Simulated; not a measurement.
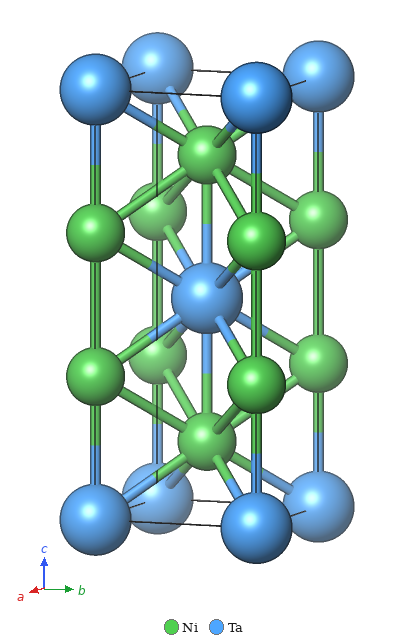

Drawn in the ball-and-stick manner and seen slightly off an axis. The conventional unit cell is outlined; an atom on or near a face, edge or corner is repeated at each equivalent position.

Unit-cell dimensions: a = 3.16 Å, b = 3.16 Å, c = 7.95 Å, α = 90.00°, β = 90.00°, γ = 90.00°.

The bonds drawn are Ni–Ni up to 2.91 Å, Ni–Ta up to 2.91 Å (cut-off distances).

**Which compound is drawn?**

TaNi₂. The cell holds 2 Ta, 4 Ni, counting shared atoms by their share.

**Which atoms are bonded to Ta?**

Ten Ni at about 2.6 Å. Some metal-metal contacts may not be counted.

**Is the bonded network molecular, chain-like, layered or three-dimensional?**

The bonds build a three-dimensional framework.

The initial geometry was a structure as deposited in the Crystallography Open Database. Earlier steps of the study may have refined or changed the cell and positions. It was run through an electronic-structure code as a DFT input.

At this level of theory the cell isn't at rest (stretched, at -12 GPa), so its distances can differ from those at equilibrium, the more so the softer the solid.

Run time: the run behind this (3 atoms in its input) needed 18 s (wall time) on 2 threads (processor not recorded). The program was a development build.
